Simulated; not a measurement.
Here is a crystal structure:

```
CELL_PARAMETERS angstrom
4.49678 0.00000 0.00000
0.00000 4.49678 0.00000
0.00000 0.00000 4.49678
ATOMIC_POSITIONS crystal
Si 0.86010 0.86010 0.86010
Si 0.63990 0.13990 0.36010
Si 0.36010 0.63990 0.13990
Si 0.13990 0.36010 0.63990
Ni 0.14700 0.14700 0.14700
Ni 0.35300 0.85300 0.64700
Ni 0.64700 0.35300 0.85300
Ni 0.85300 0.64700 0.35300
```

### What would you see if this were drawn?

The material is SiNi. Space group P2_13 (No. 198), lattice primitive cubic. The cell has 8 atoms, namely 4 Si, 4 Ni. The neighbours of Si are seven Ni at 2.23 to 2.47 Å. About every Ni there are seven Si at 2.23 to 2.47 Å. The bonds build a three-dimensional framework.

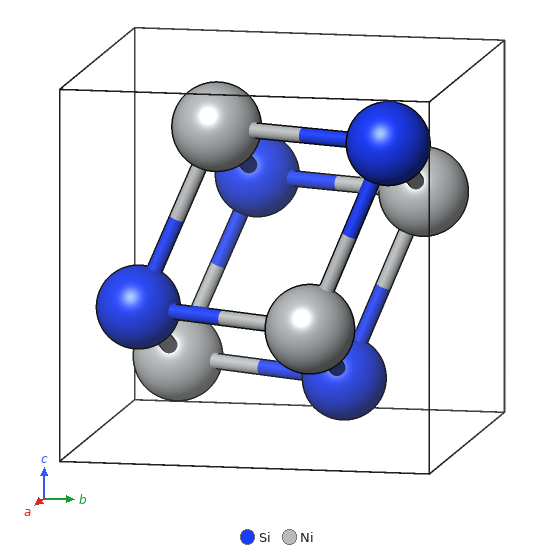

Drawn in the ball-and-stick manner and seen slightly off an axis. The edges of the conventional unit cell are marked. Colours: silicon blue, nickel light grey.

The model was built from a structure as deposited in the Crystallography Open Database. Earlier steps of the study may have refined or changed the cell and positions. It was the input of a calculation with the program.

At this level of theory the cell isn't at rest (force components up to 0.7 eV/Å), so its distances can differ from those at equilibrium, the more so the softer the solid.

Timing: the r2SCAN single point behind this (8 atoms in its input) took 86 s of wall time on one thread of Arm Neoverse V2, with a peak memory of 0.57 GiB. The command was `dft run input.yaml --threads 1 --pin off --max-ram 3072MiB --backend cpu --events-out ev --progress --plain --runs-dir out`. The host was shared, so the time is rough. The program was a development build.
